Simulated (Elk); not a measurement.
CrPdO$_{2}$: single-point calculation (part 1 of 2)

CrPdO$_{2}$ (R-3m, 4 atoms in the cell), computed with DFT, PBE, all-electron APW+lo, Dirac cores, scalar-relativistic bands, spin-polarised (Elk 11.2.3 (patched build)).

The structure derives from a Materials Project entry. It belongs to a series of runs on one base structure; here: magnetic structure factors without spin-orbit coupling, Elk.

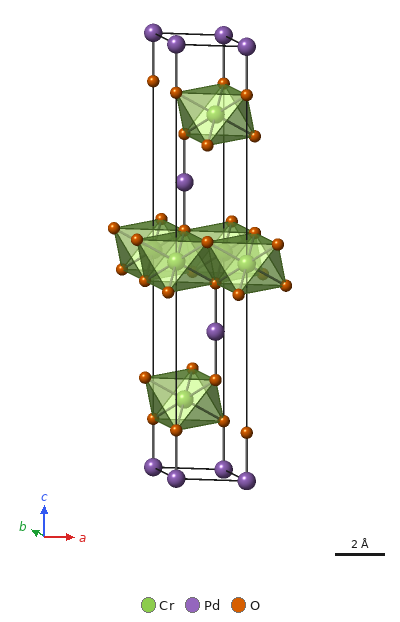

*The structure (polyhedral view of the cell 3 times as large as that of the calculation, set on its symmetry axes, seen slightly off an axis; polyhedra are completed across the faces of the cell).*

Key numbers

```tsv
quantity	value
outcome	converged
space group (tolerance 0.01 Å)	R-3m (166)
total energy	−6248.501506 hartree
Fermi energy	0.331368 hartree
hardware	2 threads of Arm Neoverse V2, 24 GiB of memory available, shared host
wall time	6.6 min (CPU time 13 min)
peak memory	0.24 GiB
```

The electronic state found may not be the lowest one.

Input (elk.in)
```
tasks
  0
  195
  196

xctype
  20

rgkmax
  7.5

gmaxvr
  14.0

lmaxapw
  9

lmaxo
  7

lmaxi
  2

nrmtscf
  1.5

nempty
  14

epspot
  1e-06

epsengy
  1e-05

maxscl
  160

lradstp
  4

swidth
  0.0018375

hmaxvr
  7.0

reducebf
  0.5

spinpol
  .true.

sppath
  './'

avec
  2.78178322830 1.60606329568 11.37501297425
  -2.78178322830 1.60606329568 11.37501297425
  0.00000000000 -3.21212659137 11.37501297425

atoms
  3
  'Cr.in'
  1
  0.500000000000 0.500000000000 0.500000000000   0.00000 0.00000 -0.50000
  'Pd.in'
  1
  0.000000000000 0.000000000000 0.000000000000   0.00000 0.00000 0.00000
  'O.in'
  2
  0.888674090000 0.888674090000 0.888674090000   0.00000 0.00000 0.00000
  0.111325910000 0.111325910000 0.111325910000   0.00000 0.00000 0.00000

ngridk
  9 9 9
```

Species file Cr.in
```
 'Cr'                                       : spsymb
 'chromium'                                 : spname
  -24.0000                                  : spzn
   94783.09202                              : spmass
  0.408248E-06    1.8900    49.5382    500    : rminsp, rmt, rmaxsp, nrmt
  10                                        : nstsp
   1   0   1   2.00000  T                   : nsp, lsp, ksp, occsp, spcore
   2   0   1   2.00000  T
   2   1   1   2.00000  T
   2   1   2   4.00000  T
   3   0   1   2.00000  F
   3   1   1   2.00000  F
   3   1   2   4.00000  F
   3   2   2   3.00000  F
   3   2   3   2.00000  F
   4   0   1   1.00000  F
   1                                        : apword
    0.1500   0  F                           : apwe0, apwdm, apwve
   0                                        : nlx
   6                                        : nlorb
   0   2                                    : lorbl, lorbord
    0.1500   0  F                           : lorbe0, lorbdm, lorbve
    0.1500   1  F
   1   2                                    : lorbl, lorbord
    0.1500   0  F                           : lorbe0, lorbdm, lorbve
    0.1500   1  F
   2   2                                    : lorbl, lorbord
    0.1500   0  F                           : lorbe0, lorbdm, lorbve
    0.1500   1  F
   0   2                                    : lorbl, lorbord
    0.1500   0  F                           : lorbe0, lorbdm, lorbve
   -2.7020   0  T
   1   2                                    : lorbl, lorbord
    0.1500   0  F                           : lorbe0, lorbdm, lorbve
   -1.6530   0  T
   2   2                                    : lorbl, lorbord
    0.1500   0  F                           : lorbe0, lorbdm, lorbve
   -0.1134   0  T
```

Species file Pd.in
```
 'Pd'                                       : spsymb
 'palladium'                                : spname
  -46.0000                                  : spzn
   193991.7927                              : spmass
  0.294884E-06    2.0500    40.2224    500    : rminsp, rmt, rmaxsp, nrmt
  14                                        : nstsp
   1   0   1   2.00000  T                   : nsp, lsp, ksp, occsp, spcore
   2   0   1   2.00000  T
   2   1   1   2.00000  T
   2   1   2   4.00000  T
   3   0   1   2.00000  T
   3   1   1   2.00000  T
   3   1   2   4.00000  T
   3   2   2   4.00000  T
   3   2   3   6.00000  T
   4   0   1   2.00000  F
   4   1   1   2.00000  F
   4   1   2   4.00000  F
   4   2   2   4.00000  F
   4   2   3   6.00000  F
   1                                        : apword
    0.1500   0  F                           : apwe0, apwdm, apwve
   0                                        : nlx
   6                                        : nlorb
   0   2                                    : lorbl, lorbord
    0.1500   0  F                           : lorbe0, lorbdm, lorbve
    0.1500   1  F
   1   2                                    : lorbl, lorbord
    0.1500   0  F                           : lorbe0, lorbdm, lorbve
    0.1500   1  F
   2   2                                    : lorbl, lorbord
    0.1500   0  F                           : lorbe0, lorbdm, lorbve
    0.1500   1  F
   0   2                                    : lorbl, lorbord
    0.1500   0  F                           : lorbe0, lorbdm, lorbve
   -3.1379   0  T
   1   2                                    : lorbl, lorbord
    0.1500   0  F                           : lorbe0, lorbdm, lorbve
   -1.8352   0  T
   2   2                                    : lorbl, lorbord
    0.1500   0  F                           : lorbe0, lorbdm, lorbve
   -0.1522   0  T
```

Species file O.in
```
 'O'                                        : spsymb
 'oxygen'                                   : spname
  -8.00000                                  : spzn
   29165.12205                              : spmass
  0.707107E-06    1.4200    30.4661    300    : rminsp, rmt, rmaxsp, nrmt
   4                                        : nstsp
   1   0   1   2.00000  T                   : nsp, lsp, ksp, occsp, spcore
   2   0   1   2.00000  F
   2   1   1   2.00000  F
   2   1   2   2.00000  F
   1                                        : apword
    0.1500   0  F                           : apwe0, apwdm, apwve
   0                                        : nlx
   3                                        : nlorb
   0   2                                    : lorbl, lorbord
    0.1500   0  F                           : lorbe0, lorbdm, lorbve
    0.1500   1  F
   1   2                                    : lorbl, lorbord
    0.1500   0  F                           : lorbe0, lorbdm, lorbve
    0.1500   1  F
   0   2                                    : lorbl, lorbord
    0.1500   0  F                           : lorbe0, lorbdm, lorbve
   -0.8727   0  T
```

Launch command:
```bash
OMP_NUM_THREADS=2 elk
```

Standard output
```
┌─────────────────────────────────┐
│ Elk code version 11.2.3 started │
└─────────────────────────────────┘

Info(readinput): the functional depends on the density's gradient
 twice the muffin-tin radial points are taken where nrmtscf is not given

┌──────────────────┐
│ Current task : 0 │
└──────────────────┘

Info(findsymcrys): atomic basis shift (lattice) :
  0.5000000000      0.5000000000      0.5000000000
See GEOMETRY.OUT for new atomic positions

┌────────────────────┐
│ Current task : 195 │
└────────────────────┘

Info(sfacrho): density structure factors written to SFACRHO.OUT

 Energy window :   -1100000.000       1100000.000

┌────────────────────┐
│ Current task : 196 │
└────────────────────┘

Info(sfacmag): magnetic structure factors written to SFACMAG_j.OUT
 for magnetic components j =  1
 (this corresponds to the z-component of the magnetisation)

 Energy window :   -1100000.000       1100000.000

┌──────────────────┐
│ Elk code stopped │
└──────────────────┘
```

INFO.OUT (set-up, first and last loops)
```
┌─────────────────────────┐
│ Elk code version 11.2.3 │
└─────────────────────────┘

All units are atomic (Hartree, Bohr, etc.)

┌─────────────────────────────────────────────────┐
│ Ground-state run starting from atomic densities │
└─────────────────────────────────────────────────┘

Lattice vectors :
   2.781783228       1.606063296       11.37501297
  -2.781783228       1.606063296       11.37501297
   0.000000000      -3.212126591       11.37501297

Reciprocal lattice vectors :
   1.129344883      0.6520275720      0.1841224364
  -1.129344883      0.6520275720      0.1841224364
  0.3553408700E-16  -1.304055144      0.1841224364

Unit cell volume      :    304.9222337
Brillouin zone volume :   0.8134868044

Muffin-tin inner radius fraction :   0.1000000000E-01

Nuclei treated as point charges

Species : 1 (Cr)
 parameters loaded from : Cr.in
 name : chromium
 nuclear charge    :   -24.00000000
 electronic charge :    24.00000000
 atomic mass :    94783.09202
 muffin-tin radius :    1.890000000
 number of radial points in muffin-tin :    749
 inner part over the whole radius :   0.9722012547E-02
 number on inner part of muffin-tin    :    529
 approximate nuclear radius :   0.6987106690E-04
 number of mesh points to nuclear radius :    264
 atomic positions (lattice), magnetic fields (Cartesian) :
  1 :   0.00000000  0.00000000  0.00000000    0.00000000  0.00000000 -0.50000000

Species : 2 (Pd)
 parameters loaded from : Pd.in
 name : palladium
 nuclear charge    :   -46.00000000
 electronic charge :    46.00000000
 atomic mass :    193991.7927
 muffin-tin radius :    2.050000000
 number of radial points in muffin-tin :    749
 inner part over the whole radius :   0.9404934363E-02
 number on inner part of muffin-tin    :    533
 approximate nuclear radius :   0.8586907259E-04
 number of mesh points to nuclear radius :    282
 atomic positions (lattice), magnetic fields (Cartesian) :
  1 :   0.50000000  0.50000000  0.50000000    0.00000000  0.00000000  0.00000000

Species : 3 (O)
 parameters loaded from : O.in
 name : oxygen
 nuclear charge    :   -8.000000000
 electronic charge :    8.000000000
 atomic mass :    29165.12205
 muffin-tin radius :    1.420000000
 number of radial points in muffin-tin :    449
 inner part over the whole radius :   0.9448121708E-02
 number on inner part of muffin-tin    :    309
 approximate nuclear radius :   0.5115538663E-04
 number of mesh points to nuclear radius :    142
 atomic positions (lattice), magnetic fields (Cartesian) :
  1 :   0.38867409  0.38867409  0.38867409    0.00000000  0.00000000  0.00000000
  2 :  -0.38867409 -0.38867409 -0.38867409    0.00000000  0.00000000  0.00000000

Total number of atoms per unit cell :    4
Total muffin-tin volume :    88.35402613
 ratio of muffin-tin to unit cell volume :   0.2897592119

Spin treatment :
 spin-polarised
 global magnetic field (Cartesian) :    0.000000000       0.000000000       0.000000000
 collinear magnetisation in z-direction

Number of Bravais lattice symmetries :   12
Number of crystal symmetries         :   12
Crystal has inversion symmetry
Real symmetric eigensolver will be used

k-point grid :      9     9     9
k-point offset :    0.000000000       0.000000000       0.000000000
k-point set is reduced with full crystal symmetry group
Total number of k-points :       85

Muffin-tin radius times maximum |G+k| :    7.500000000
 using average radius
Maximum |G+k| for APW functions       :    4.424778761
Maximum (1/2)|G+k|²                   :    9.789333542
Maximum |G| for potential and density :    14.00000000
Constant for pseudocharge density :    7
 order of it for each species :   14  14  14
 order of it for pair densities of each species (exact exchange by exxq0 0: 15) :   14  14   7
Radial integration step length :    4

G-vector grid sizes :     54    54    54
Number of G-vectors :    14181

Maximum angular momentum used for
 APW functions            :    9
 outer part of muffin-tin :    7
 inner part of muffin-tin :    2

Total nuclear charge    :   -86.00000000
Total core charge       :    42.00000000
Total valence charge    :    44.00000000
Total excess charge     :    0.000000000
Total electronic charge :    86.00000000

Effective Wigner radius, rₛ :   0.9459481757

Number of empty states         :     56
Total number of valence states :    158
Total number of core states    :     42

Third-order local-orbitals added for an l without core states : T
Total number of local-orbitals :     57

Exchange-correlation functional :     20     0     0
 Perdew-Burke-Ernzerhof, Phys. Rev. Lett. 77, 3865 (1996)
 gradient requirement :    1
 generalised gradient approximation (GGA)

Smearing type :    3
 Fermi-Dirac
Smearing width :   0.1837500000E-02
Effective electronic temperature (K) :    580.2366081

Mixing type :    3
 Broyden mixing, J. Phys. A: Math. Gen. 17, L317 (1984)

Kohn-Sham potential initialised from atomic data

┌──────────────────────────────┐
│ Self-consistent loop started │
└──────────────────────────────┘

┌─────────────────┐
│ Loop number : 1 │
└─────────────────┘

Energies :
 Fermi                       :     0.27885356076220
 sum of occupied eigenvalues :     -3704.5516245199
 electron kinetic            :      6467.7583523560
 core electron kinetic       :      6178.2359012879
 Coulomb                     :     -12507.513301477
 Coulomb potential           :     -9935.6440750072
 nuclear-nuclear             :     -786.96937900847
 electron-nuclear            :     -13522.295334489
 Hartree                     :      1801.7514120205
 Madelung                    :     -7539.6912639739
 xc potential                :     -236.56930981147
 xc effective B-field        :    -0.98605230467691E-01
 external B-field            :      0.0000000000000
 exchange                    :     -205.19494358065
 correlation                 :     -4.0634453100143
 electron entropic           :    -0.65651534645473E-03
 total energy                :     -6249.0139945275
 (external B-field energy excluded from total)
```
